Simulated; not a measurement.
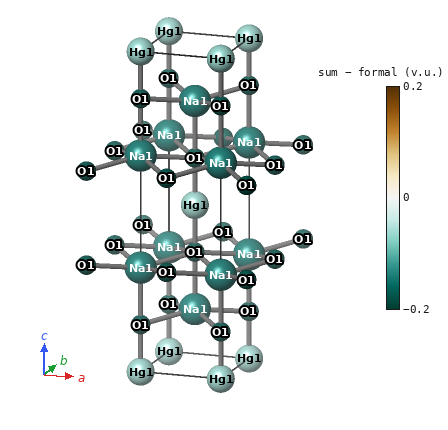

Atoms of Na2HgO2 in space group I4/mmm coloured by their computed bond-valence sum less the size of their formal valence (view slightly off an axis).

Bond valence s = exp((R0 − d)/b), R0 fitted to published crystal structures with b = 0.37 Å; R0 in Å: Na+–O 1.774; Hg2+–O 1.939.

Origin of the cell: a calculation's input that goes back to an entry of the Crystallography Open Database (an earlier step may have relaxed or displaced it).

```yaml
crystal:
  lattice:
    - [3.42000, 0.00000, 0.00000]
    - [0.00000, 3.42000, 0.00000]
    - [0.00000, 0.00000, 13.32000]
  atoms:
    - { symbol: Na, position: [0.00000, 0.00000, 0.32500] }
    - { symbol: Na, position: [0.50000, 0.50000, 0.17500] }
    - { symbol: Hg, position: [0.00000, 0.00000, 0.00000] }
    - { symbol: O, position: [0.00000, 0.00000, 0.14700] }
    - { symbol: O, position: [0.50000, 0.50000, 0.35300] }
    - { symbol: Na, position: [0.50000, 0.50000, 0.82500] }
    - { symbol: Na, position: [0.00000, 0.00000, 0.67500] }
    - { symbol: Hg, position: [0.50000, 0.50000, 0.50000] }
    - { symbol: O, position: [0.50000, 0.50000, 0.64700] }
    - { symbol: O, position: [0.00000, 0.00000, 0.85300] }
```

Site labels: Na1 at 0.000, 0.000, 0.325; Hg1 at 0.000, 0.000, 0.000; O1 at 0.000, 0.000, 0.147.

Q: Give the sums of all sites.

A:
```
site              x, y, z  formal valence  bond-valence sum  difference
 Na1  0.000, 0.000, 0.325              +1              0.86       -0.14
 Hg1  0.000, 0.000, 0.000              +2              1.94       -0.06
  O1  0.000, 0.000, 0.147              −2              1.82       -0.18
```

Q: Is the structure strained by this measure?

A: The global instability index (root mean square of the differences over all atoms) is 0.15 v.u.: moderate strain, common in real structures. The cell was not relaxed for this table, and a volume that is off by a few per cent shifts all sums together.

The PBE single point behind this (5 atoms in its input) needed 15 s of wall time on one thread (processor not recorded). The program was a development build.
